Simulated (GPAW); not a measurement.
The GPAW input:

```python
from ase import Atoms
from ase.dft.bandgap import bandgap
from ase.io import write
from ase.units import GPa
from gpaw import GPAW, PW

atoms = Atoms(['Cd', 'Cd', 'Se', 'S'],
              cell=[[4.2976524075, 0.0, 0.0],
                    [-2.1488262038, 3.7218761616, 0.0],
                    [0.0, 0.0, 7.0078730001]],
              scaled_positions=[[0.3333333333, 0.6666666667, 0.009644],
                                [0.0, 0.0, 0.490227],
                                [0.3333333333, 0.6666666667, 0.625746],
                                [0.0, 0.0, 0.122382]],
              pbc=True)

calc = GPAW(mode=PW(600),
            xc='MGGA_X_R2SCAN+MGGA_C_R2SCAN',
            kpts={'size': (6, 6, 3), 'gamma': True},
            occupations={'name': 'fermi-dirac', 'width': 0.05},
            nbands=31,
            convergence={'density': 1e-05, 'energy': 1e-05},
            maxiter=150,
            txt='gpaw.txt')
atoms.calc = calc
energy = atoms.get_potential_energy()
forces = atoms.get_forces()
stress = atoms.get_stress()
calc.write('gs.gpw')
write('result.traj', atoms)
print(f'Energy: {energy:.6f} eV')
print('Forces (eV/A):')
print(forces.round(4))
print('Stress (GPa):', (stress / GPa).round(3))
print('Fermi level:', round(calc.get_fermi_level(), 4), 'eV')
print(f'Gap: {bandgap(calc)[0]:.4f} eV, direct: {bandgap(calc, direct=True)[0]:.4f} eV')

path = atoms.cell.bandpath('GMKGALHA,LM,KH', npoints=80, eps=1e-4)
bs_calc = calc.fixed_density(kpts=path, symmetry='off', nbands=52,
                             convergence={'bands': 'CBM+6.0', 'eigenstates': 1e-6}, txt='bands.txt')
bs = bs_calc.band_structure()
bs.write('bs.json')
print(f'Gap on the path: {bandgap(bs_calc)[0]:.4f} eV')
```

System: Cd$_{2}$SeS, space group P3m1, 4 atoms in the cell.

Method: r2SCAN, GPAW PAW data sets (gpaw-data 1.2.1), no spin polarisation, no spin-orbit coupling, 6×6×3 k mesh, 600 eV cutoff, Fermi-Dirac smearing of 0.05 eV (GPAW 26.7.0).

Predict the main features of the band structure. The path is Γ–M–K–Γ–A–L–H–A|L–M|K–H.

The bands leave a gap. The gap along this path is 1.12 eV and direct: both edges lie at Γ. Two bands meet at the valence-band top at Γ: it is doubly degenerate (spin aside). The next level lies only 0.17 eV lower. The top valence band spans 1.6 eV and the lowest conduction band 3.6 eV. The direct gaps are 4.35 eV at M, 1.12 eV at Γ and 2.84 eV at A.

The PAW data sets were made with another functional. Spin-orbit coupling is left out, which matters for Se. LDA, GGA and most meta-GGA functionals understate gaps. The cell comes from a database of computed structures, and whether it is the stable form of this composition wasn't checked.

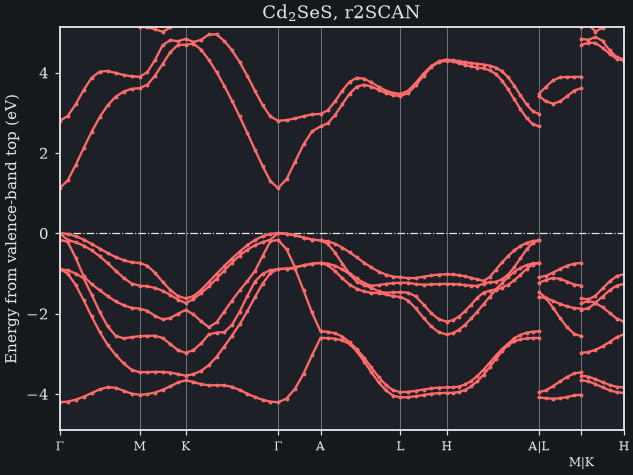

Band structure. Energies are counted from the top of the valence band.

The r2SCAN band structure behind this (4 atoms in its input) took 7.3 min of wall time on one thread of Arm Neoverse V2. The host was shared with other jobs, which can slow a run.
